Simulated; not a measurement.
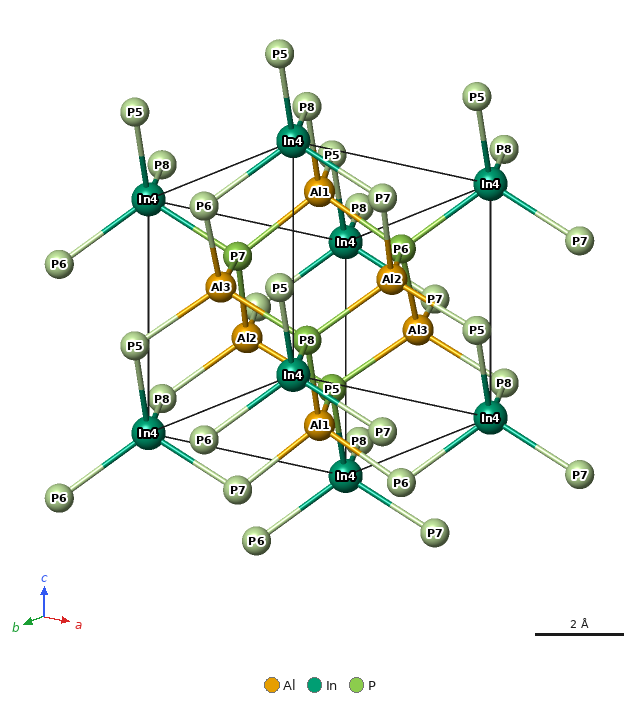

**Figure 1.** The starting structure (ball-and-stick view of the cell of the calculation, seen at an oblique angle; neighbours outside the cell are drawn fainter; atoms are numbered from 1 in the order of the input). Near neighbours in the crystal (not all of them lie inside the picture): Al has 4 P at 2.38 Å; In has 4 P at 2.51 Å; P has 3 Al at 2.38 Å and 1 In at 2.51 Å.

Run report: Al3InP4, geometry relaxation

Al3InP4 (P-43m, 8 atoms in the cell), computed with DFT PBEsol, scalar-relativistic, plane waves, PAW, no spin polarisation.

The structure was made by swapping elements on the sites of another compound; it need not be a known phase. It belongs to a series of runs on one base structure; here: Ga -> In, N -> P on all its sites, cell and atoms relaxed. Figures and captions count atoms from 1; the log counts them from 0 in places.

### Input
```yaml
crystal:
  lattice:
    - [5.5655827432, 0.0, 0.0]
    - [0.0, 5.5655827432, 0.0]
    - [0.0, 0.0, 5.5655827432]
  atoms:
    - { symbol: Al, position: [0.5, 0.5, 0.0] }
    - { symbol: Al, position: [0.5, 0.0, 0.5] }
    - { symbol: Al, position: [0.0, 0.5, 0.5] }
    - { symbol: In, position: [0.0, 0.0, 0.0] }
    - { symbol: P, position: [0.7392594061, 0.7392594061, 0.2607405939] }
    - { symbol: P, position: [0.7392594061, 0.2607405939, 0.7392594061] }
    - { symbol: P, position: [0.2607405939, 0.7392594061, 0.7392594061] }
    - { symbol: P, position: [0.2607405939, 0.2607405939, 0.2607405939] }
basis:
  ecutwfc: 420
kpoints:
  mp_grid: { grid: [6, 6, 6] }
hamiltonian:
  xc: pbesol
scf:
  occupations: { method: gaussian, width: 0.02 }
output:
  forces: true
  stress: true
  eigenvalues: true
relax:
  adjacent_minimum: "off"
  f_tol: 0.01
  max_steps: 60
  cell: { stress_tol: 0.1 }
```

Run as:
```bash
dft run input.yaml --threads 2 --pin off --max-ram 5120MiB --backend cpu --events-out ev --progress --plain --runs-dir out
```

### Output
```
Engine: dft, x86_64-unknown-linux-gnu
Pseudopotentials: kind: paw
Pseudopotential: Al, paw, valence charge 3, recommended cutoff 420 eV (normal), Al.paw
Pseudopotential: In, paw, valence charge 13, recommended cutoff 420 eV (normal), In.paw
Pseudopotential: P, paw, valence charge 5, recommended cutoff 420 eV (normal), P.paw
Functional definition: PBEsol
  exchange = pbesol_x
  correlation = pbesol_c
Crystal: 8 atoms, lattice volume = 172.398 Å³
Basis set: ecut = 420 eV, 3407 PW (Γ), exchange–correlation on 80×80×80 points (8 copies of the dense FFT grid, shifted against one another)
Bands: 29, of which v1, the nominal top of the filled ones, is band 21 counted from 1 (20 counted from 0)
Symmetry: 24 space group operations
Space group: P-43m (ITA 215), of the structure as read, at distance tolerance 5.6e-5 Å
k-points: 20 of 216 (time reversal used)
Non-local potential: Al, projectors of the file, l = 0: 2, l = 1: 2, l = 2: 1
Non-local potential: In, projectors of the file, l = 0: 2, l = 1: 2, l = 2: 2, l = 3: 2
Non-local potential: P, projectors of the file, l = 0: 2, l = 1: 2, l = 2: 2
PAW form: soft (Blöchl's): semilocal exchange-correlation on the pseudo side does not see the compensation charge
PAW frozen core: Al, regenerated for the run's functional, and the local potential with it (the file was generated under x = pbe(κ = 0.804, μ = 0.2195149727645171), c = pbe(β = 0.06672455060314922))
PAW frozen core: In, regenerated for the run's functional, and the local potential with it (the file was generated under x = pbe(κ = 0.804, μ = 0.2195149727645171), c = pbe(β = 0.06672455060314922))
PAW frozen core: P, regenerated for the run's functional, and the local potential with it (the file was generated under x = pbe(κ = 0.804, μ = 0.2195149727645171), c = pbe(β = 0.06672455060314922))
PAW one-centre angular grid: Al, 110 points (default); XC on 64 Gauss nodes
PAW one-centre angular grid: In, 590 points (default); XC on 64 Gauss nodes
PAW one-centre angular grid: P, 110 points (default); XC on 64 Gauss nodes
Initial density: superposition of atomic densities (neutral atoms: chi_scale 0, normalization atom), corrected by the library's trained network
Initial wavefunctions: pseudopotential atomic-orbital guess
Functional: x = pbesol(κ = 0.804, μ = 0.12345679012345678), c = pbesol(β = 0.046)
SCF iter   1: F=—  HF=-10063.017901 eV  |F-HF|=—  |Δ(HF+E_count)|=         —  Δρ=4.25e-3  dr2=5.20e-2  ethr=1.77e-3  ⟨swp⟩=10.7  Hψ=3708  notcnv=0
preconditioner: auto → Resta (q_TF=auto, 2.156 Å⁻¹)  ε∞=4.1  [insulator: Δε(μ)=1.581 eV  Ē_g=10.463 eV  σ=0.020 eV  W_gap=1.00  n_scr=26 (ndim 8)  ℏωp=18.3 eV  f_vac=0.000  D(μ)=0.00/eV (n_scr^D=0)  ε∞_Penn≈4.1]
SCF iter   2: F=—  HF=-10063.005734 eV  |F-HF|=—  |Δ(HF+E_count)|=   1.22e-2  Δρ=1.94e-3  dr2=1.05e-2  ethr=1.24e-4  ⟨swp⟩=2.2  Hψ=1041  notcnv=0  defer=56
SCF iter   3: F=—  HF=-10063.003576 eV  |F-HF|=—  |Δ(HF+E_count)|=   2.16e-3  Δρ=4.51e-4  dr2=5.32e-4  ethr=2.49e-5  ⟨swp⟩=2.9  Hψ=1021  notcnv=0  defer=58
SCF iter   4: F=—  HF=-10063.003682 eV  |F-HF|=—  |Δ(HF+E_count)|=   1.06e-4  Δρ=1.48e-4  dr2=6.66e-5  ethr=1.27e-6  ⟨swp⟩=2.9  Hψ=1004  notcnv=0  defer=58
SCF iter   5: F=—  HF=-10063.003788 eV  |F-HF|=—  |Δ(HF+E_count)|=   1.06e-4  Δρ=4.28e-5  dr2=3.74e-6  ethr=1.59e-7  ⟨swp⟩=2.0  Hψ=946  notcnv=0  defer=58
SCF iter   6: F=-10063.003792 eV  HF=-10063.003792 eV  |F-HF|=4.75e-8  |Δ(HF+E_count)|=   4.50e-6  Δρ=7.67e-6  dr2=9.20e-8  ethr=2.38e-10  ⟨swp⟩=11.1  Hψ=3442  notcnv=0
SCF 1 converged in 6 iterations: F = -10063.003792 eV  dr2 = 9.20e-8
  greatest PAW one-centre occupation: 0.981 electrons in one spin orbital (limit 2), on the In atom at site 3 (counted from 0), in its partial waves of l = 2
relax step   1: F+E_penalty+E_count = -10063.00379250 eV  Δ(F+E_penalty+E_count) = +0.000e0 eV  max|allowed force component| = 1.427e-3 eV/Å  Δτ_max = 0.0000 Å  P = +0.033 GPa  Ω = 172.398 Å³  (6 SCF iters, dr2 threshold 1.00e-7 eV, accepted)
Initial density: handed on by an earlier stage of this run
Initial wavefunctions: pseudopotential atomic-orbital guess (no wavefunctions were taken with the density)
iter 1 solved again at ethr=5.36e-7 eV; its pass at ethr=3.10e-3 eV (dr2=2.25e-4 eV) is discarded
SCF iter   1: F=—  HF=-10063.003709 eV  |F-HF|=—  |Δ(HF+E_count)|=         —  Δρ=7.93e-6  dr2=1.02e-7  ethr=5.36e-7  ⟨swp⟩=3.8  Hψ=5290  notcnv=0
eigensolver tolerance schedule: the retry pair's looser diagonalisation over-reported the residual by 2208.64 of it (diagonalisation noise at 0.62 of the residual, at the tolerance the schedule requests for it); recorded, not acted on — ethr = c·dr2/N_el stays at c = 1.0e-1
preconditioner: auto → Resta (q_TF=auto, 2.156 Å⁻¹)  ε∞=4.1  [insulator: Δε(μ)=1.638 eV  Ē_g=10.489 eV  σ=0.020 eV  W_gap=1.00  n_scr=26 (ndim 8)  ℏωp=18.3 eV  f_vac=0.000  D(μ)=0.00/eV (n_scr^D=0)  ε∞_Penn≈4.1]
SCF iter   2: F=—  HF=-10063.003792 eV  |F-HF|=—  |Δ(HF+E_count)|=   8.31e-5  Δρ=4.24e-6  dr2=2.38e-8  ethr=2.43e-10  ⟨swp⟩=3.2  Hψ=1290  notcnv=0
SCF iter   3: F=—  HF=-10063.003793 eV  |F-HF|=—  |Δ(HF+E_count)|=   3.01e-8  Δρ=1.51e-6  dr2=3.71e-9  ethr=5.67e-11  ⟨swp⟩=2.2  Hψ=822  notcnv=0
SCF iter   4: F=-10063.003793 eV  HF=-10063.003793 eV  |F-HF|=4.73e-11  |Δ(HF+E_count)|=   6.07e-9  Δρ=2.94e-7  dr2=1.90e-10  ethr=1.00e-12  ⟨swp⟩=5.6  Hψ=3015  notcnv=0
SCF 2 converged in 4 iterations: F = -10063.003793 eV  dr2 = 1.90e-10
relax step   2: F+E_penalty+E_count = -10063.00379253 eV  Δ(F+E_penalty+E_count) = -3.082e-8 eV  max|allowed force component| = 1.438e-3 eV/Å  Δτ_max = 0.0000 Å  P = +0.033 GPa  Ω = 172.398 Å³  stress off target by 3.29e-2 GPa  SCF on the basis re-selected at this cell (its energy is not comparable with the rows above)  (4 SCF iters)
```

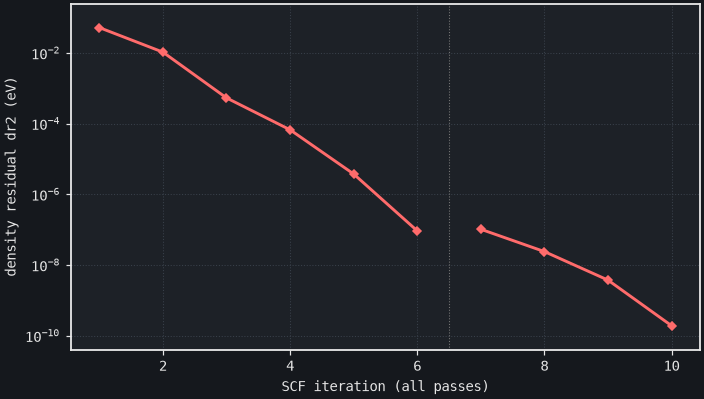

**Figure 2.** Convergence of the self-consistent field: density residual dr2 against the SCF iteration. The dotted lines part the SCF passes of the relaxation: geometry steps, rejected trials and re-solves on a re-selected basis. The passes take 6 and 4 iterations.

```
basis re-selected at this cell: Δ(F+E_penalty+E_count) = -3.082e-8 eV, ΔP = +0.000 GPa vs the last step (what re-selecting the basis moved, of the pressure what is left beyond the Pulay correction that the steps carried, after the strain that the cell walked since its last selection, with what the two solves' SCF thresholds leave and, on support functions, any second-order correction that the steps lacked; it is no measure of the basis error at this ecutwfc). This SCF's stress stands 3.29e-2 GPa from its target on what of the cell is left free (relax.cell.stress_tol is 1.00e-1 GPa) and its largest allowed force component is 1.44e-3 eV/Å (relax.f_tol is 1.00e-2 eV/Å): within both
SCF converged after 4 iterations
Free energy (F): -10063.003793 eV
Harris-Foulkes:  -10063.003793 eV  (|F-HF|=4.73e-11)
Internal energy: -10063.003793 eV  (E = F + TS)
E sigma→0 (E₀):  -10063.003793 eV
Fermi energy:    6.322235 eV
--- Per-component energies (eV) ---
  E_band       = -48.769902
  E_kinetic    = 594.114160
  E_local      = -1915.951987  (includes V_loc(G=0)·N_el)
  E_nonlocal   = 537.020015
  E_hartree    = 756.052768
  E_xc         = -575.641024
  E_vxc        = -430.119411  (∫ρ·V_xc dr)
  E_paw        = -7666.079508  (= ΣΔE_a)
  E_vpaw       = -345.938347  (= ΣTr[D̂ρ^β])
  E_aug_tail   = 0.000031  (compensation charges beyond the density's cutoff)
  E_ewald      = -1792.995951
  E_core_change = 0.477704  (= ΣΔE_core)
  E_smearing   = -0.000000  (= −TS)
  E_closure    = -0.000000  (closes the sum)
  Σ components = -10063.003793   (vs F -10063.003793, Δ=0.00e0)
--- Forces (eV/Å), atoms counted from 1 ---
  atom   1  Al    -0.00000000     0.00000000    -0.00000000
  atom   2  Al    -0.00000000     0.00000000    -0.00000000
  atom   3  Al    -0.00000000     0.00000000     0.00000000
  atom   4  In    -0.00000000     0.00000000    -0.00000000
  atom   5  P     -0.00143759    -0.00143759     0.00143759
  atom   6  P     -0.00143759     0.00143759    -0.00143759
  atom   7  P      0.00143759    -0.00143759    -0.00143759
  atom   8  P      0.00143759     0.00143759     0.00143759
  max |Σ_I F_I| component: 1.48e-16 eV/Å
--- Stress (GPa, compression-positive) ---
        0.032949      -0.000000       0.000000
       -0.000000       0.032949      -0.000000
        0.000000      -0.000000       0.032949
  P = ⅓ Tr σ = 0.0329 GPa (0.329 kbar)
--- Band table (eV; the first three rows and the last of 20) ---
  k-point 0: bands = ["-8.2816", "-8.2816", "-8.2816", "-8.1218", "-8.1218", "-5.9764", "-3.5978", "-3.5978", "-3.5978", "-0.0122", "0.1515", "0.1515", "3.2911", "3.2911", "3.2911", "3.4077", "3.4077", "3.4077", "5.5033", "5.5033", "5.5033", "7.1411", "7.1411", "7.1411", "7.2893", "7.9740", "8.1200", "8.1200", "9.9401"]
  k-point 1: bands = ["-8.2832", "-8.2827", "-8.2827", "-8.1216", "-8.1208", "-5.8715", "-3.8795", "-3.5827", "-3.5827", "0.1060", "0.2073", "0.4962", "3.0785", "3.0973", "3.1189", "3.1189", "3.4641", "3.4641", "4.8851", "5.3111", "5.3111", "7.2223", "7.5886", "7.5886", "7.7044", "8.4453", "8.5845", "8.6483", "9.6327"]
  k-point 2: bands = ["-8.2861", "-8.2848", "-8.2848", "-8.1212", "-8.1188", "-5.5643", "-4.4737", "-3.5520", "-3.5520", "0.2997", "0.3355", "1.3836", "2.5442", "2.6840", "2.7786", "2.7786", "3.7396", "3.7396", "3.7631", "4.8206", "4.8206", "7.5946", "8.4032", "8.7274", "8.7274", "8.9060", "9.4343", "9.7577", "9.7593"]
  k-point 19: bands = ["-8.2950", "-8.2950", "-8.2950", "-8.1147", "-8.1147", "-4.4202", "-4.2049", "-4.2049", "-4.2049", "-0.2870", "-0.0048", "-0.0048", "-0.0048", "4.4764", "4.4764", "4.5573", "4.5573", "4.5573", "5.0352", "5.0352", "5.0352", "7.6096", "7.9764", "7.9764", "7.9764", "9.9820", "9.9820", "9.9820", "10.3060"]
--- Relaxed structure (1 steps of the walk, 1 accepted, 1 SCFs on fresh bases) ---
  F+E_penalty+E_count = -10063.00379253 eV   max|allowed force component| = 1.438e-3 eV/Å   (the final SCF, on the basis selected at the relaxed cell)
  cell:  # Å, volume = 172.3979 Å³
    - [5.5655827432, 0.0, 0.0]
    - [0.0, 5.5655827432, 0.0]
    - [0.0, 0.0, 5.5655827432]
  atoms:
    - { symbol: Al, position: [0.5, 0.5, 0.0] }
    - { symbol: Al, position: [0.5, 0.0, 0.5] }
    - { symbol: Al, position: [0.0, 0.5, 0.5] }
    - { symbol: In, position: [0.0, 0.0, 0.0] }
    - { symbol: P, position: [0.7392594061000001, 0.7392594061000001, 0.2607405939] }
    - { symbol: P, position: [0.7392594061000001, 0.2607405939, 0.7392594061000001] }
    - { symbol: P, position: [0.2607405939, 0.7392594061000001, 0.7392594061000001] }
    - { symbol: P, position: [0.2607405939, 0.2607405939, 0.2607405939] }
```

### Trajectory as extended XYZ (Å, eV, eV/Å), 2 frames, from step=1 to step=2
```
8
Lattice="5.5656 0.0000 0.0000 0.0000 5.5656 0.0000 0.0000 0.0000 5.5656" Properties=species:S:1:pos:R:3:forces:R:3 step=1 energy=-10063.00379 pressure_GPa=0.03
Al    2.7828    2.7828    0.0000    0.0000   0.0000   0.0000
Al    2.7828    0.0000    2.7828    0.0000   0.0000   0.0000
Al    0.0000    2.7828    2.7828    0.0000   0.0000   0.0000
In    0.0000    0.0000    0.0000    0.0000   0.0000   0.0000
P     4.1144    4.1144    1.4512   -0.0014  -0.0014   0.0014
P     4.1144    1.4512    4.1144   -0.0014   0.0014  -0.0014
P     1.4512    4.1144    4.1144    0.0014  -0.0014  -0.0014
P     1.4512    1.4512    1.4512    0.0014   0.0014   0.0014
8
Lattice="5.5656 0.0000 0.0000 0.0000 5.5656 0.0000 0.0000 0.0000 5.5656" Properties=species:S:1:pos:R:3:forces:R:3 step=2 energy=-10063.00379 pressure_GPa=0.03
Al    2.7828    2.7828    0.0000    0.0000   0.0000   0.0000
Al    2.7828    0.0000    2.7828    0.0000   0.0000   0.0000
Al    0.0000    2.7828    2.7828    0.0000   0.0000   0.0000
In    0.0000    0.0000    0.0000    0.0000   0.0000   0.0000
P     4.1144    4.1144    1.4512   -0.0014  -0.0014   0.0014
P     4.1144    1.4512    4.1144   -0.0014   0.0014  -0.0014
P     1.4512    4.1144    4.1144    0.0014  -0.0014  -0.0014
P     1.4512    1.4512    1.4512    0.0014   0.0014   0.0014
```

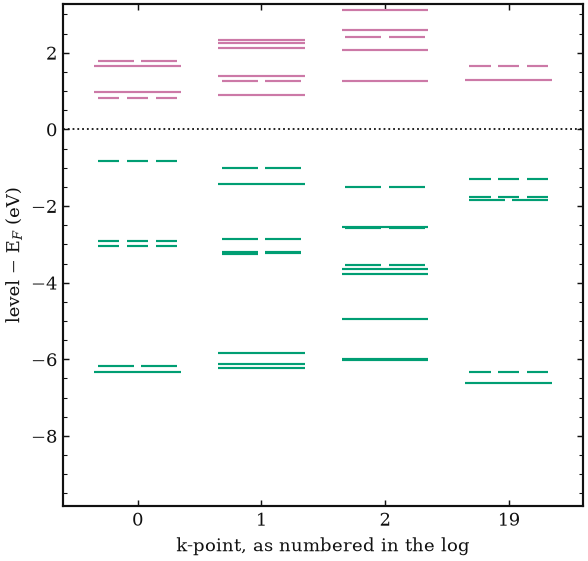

**Figure 3.** Kohn–Sham levels near the Fermi level (dotted) at the few k-points that the log prints; levels within 0.02 eV of each other stand side by side. Among these points the highest filled and lowest empty levels are 1.64 eV apart, which is the gap on the mesh.

### Key numbers

```csv
quantity,value
outcome,converged
space group (tolerance 0.01 Å),P-43m (215)
electrons treated,42
free energy,−10063.0038 eV
Fermi energy,6.322 eV
gap on the k-point mesh,1.64 eV
pressure,0.03 GPa
final volume,172.40 Å³
largest force (length of the vector) at the end,0.002 eV/Å
final cell,"a = 5.566 Å, b = 5.566 Å, c = 5.566 Å, α = 90.00°, β = 90.00°, γ = 90.00°"
hardware,"2 threads of Intel Xeon (Sapphire Rapids), 32 GiB of memory available, shared host"
wall time,7.3 s (CPU time 14 s)
peak memory,0.51 GiB
```
